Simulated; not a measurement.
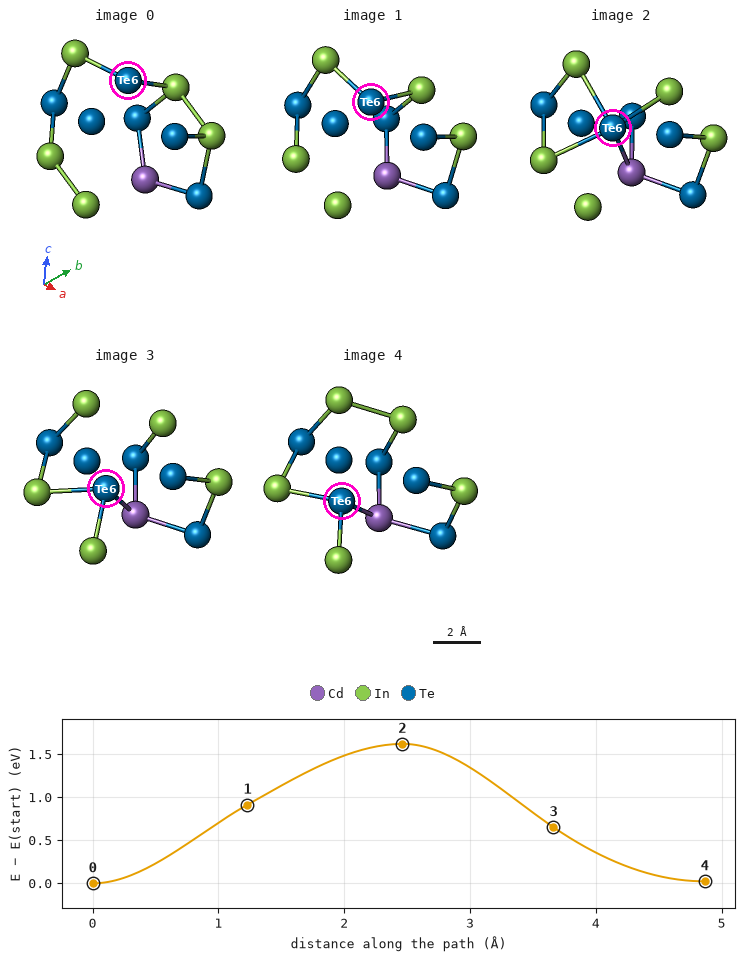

A nudged-elastic-band calculation for a defect cell of composition Cd₂In₄Te₇ with a Te vacancy (13 atoms in the cell). Images are numbered from 0 (start) to 4 (end). The picture is a ball-and-stick view of the atoms within 4.9 Å of the middle of the path, seen slightly off an axis. The moving atom is ringed, with any periodic copies. Bonds to atoms that aren't drawn are left out.

These are results of an electronic-structure code, DFT, PAW plane waves, PBE, not measurements.

Input
```yaml
crystal:
  lattice:
    - [0.0, 6.191049, 2.5e-07]
    - [6.191049, 0.0, 2.5e-07]
    - [6.1910495, 6.1910495, -12.3731175]
  atoms:
    - { symbol: Cd, position: [0.00195196, 0.00093639, -0.0003622] }
    - { symbol: In, position: [0.50038044, 0.50356829, 0.00109584] }
    - { symbol: In, position: [0.74256269, 0.25198325, 0.25161032] }
    - { symbol: Te, position: [0.37241142, 0.39051807, 0.36739494] }
    - { symbol: Te, position: [0.61156111, 0.10881337, 0.13003083] }
    - { symbol: Te, position: [0.8860858, 0.87458233, 0.37131868] }
    - { symbol: Cd, position: [0.00419412, -0.0004913, 0.50078398] }
    - { symbol: In, position: [0.50424915, 0.49657651, 0.50079648] }
    - { symbol: In, position: [0.74658712, 0.24958249, 0.74982258] }
    - { symbol: Te, position: [0.36908373, 0.39324345, 0.8716598] }
    - { symbol: Te, position: [0.60962766, 0.11042203, 0.63112412] }
    - { symbol: Te, position: [0.89116859, 0.86906163, 0.87003599] }
    - { symbol: Te, position: [0.13162642, 0.62888812, 0.63158755] }
kpoints:
  mp_grid: { grid: [3, 3, 1] }
magnetization:
  spin_polarized: false
scf:
  occupations: { method: gaussian, width: 0.1 }
hamiltonian:
  pseudopotentials: { kind: paw }
  xc: pbe
basis:
  ecutwfc: 420
neb:
  images: 3
  relax_end_points: true
  climbing: true
  f_tol: 0.05
  max_iterations: 40
  order_check: false
  final_atoms:
    - { symbol: Cd, position: [0.00195196, 0.00093639, -0.0003622] }
    - { symbol: In, position: [0.50038044, 0.50356829, 0.00109584] }
    - { symbol: In, position: [0.74256269, 0.25198325, 0.25161032] }
    - { symbol: Te, position: [0.37241142, 0.39051807, 0.36739494] }
    - { symbol: Te, position: [0.61156111, 0.10881337, 0.13003083] }
    - { symbol: Te, position: [1.13371948, 0.6315371, 0.12996069] }
    - { symbol: Cd, position: [0.00419412, -0.0004913, 0.50078398] }
    - { symbol: In, position: [0.50424915, 0.49657651, 0.50079648] }
    - { symbol: In, position: [0.74658712, 0.24958249, 0.74982258] }
    - { symbol: Te, position: [0.36908373, 0.39324345, 0.8716598] }
    - { symbol: Te, position: [0.60962766, 0.11042203, 0.63112412] }
    - { symbol: Te, position: [0.89116859, 0.86906163, 0.87003599] }
    - { symbol: Te, position: [0.13162642, 0.62888812, 0.63158755] }
```

Command:
```bash
dft run input.yaml --threads 4 --pin off --max-ram 8192MiB --backend cpu --events-out ev --progress --plain --runs-dir out
```

Describe the mechanism and the energy profile.

It is a vacancy jump: a nearby atom moves into the empty site and leaves its own site empty. A Te atom travels furthest, 3.76 Å from end to end, roughly along [1 −1 −1], on a path that bends up to 0.44 Å away from the straight line. At the highest image its nearest neighbour (Cd) is 3.03 Å away, against 2.80 Å at the start, and the surrounding atoms stand up to 0.48 Å off the mean of their end positions. The energy climbs by 1.62 eV to image 2 and then falls by 1.60 eV, so the end point sits at +0.02 eV. The band converged in 13 iterations. The largest component of the band force went from 0.99 to 0.029 eV/Å. The climbing image converged on the top of the path. Its curvatures weren't checked.

Limits of the set-up: the periodic images lie only 6.2 Å apart, so the values are limited by the cell's size.

The run behind this (13 atoms in its input) needed 9.8 min of wall time on 4 threads of Arm Neoverse V1, with a peak memory of 2.4 GiB. The host was shared, so the time is rough. The program was a development build.
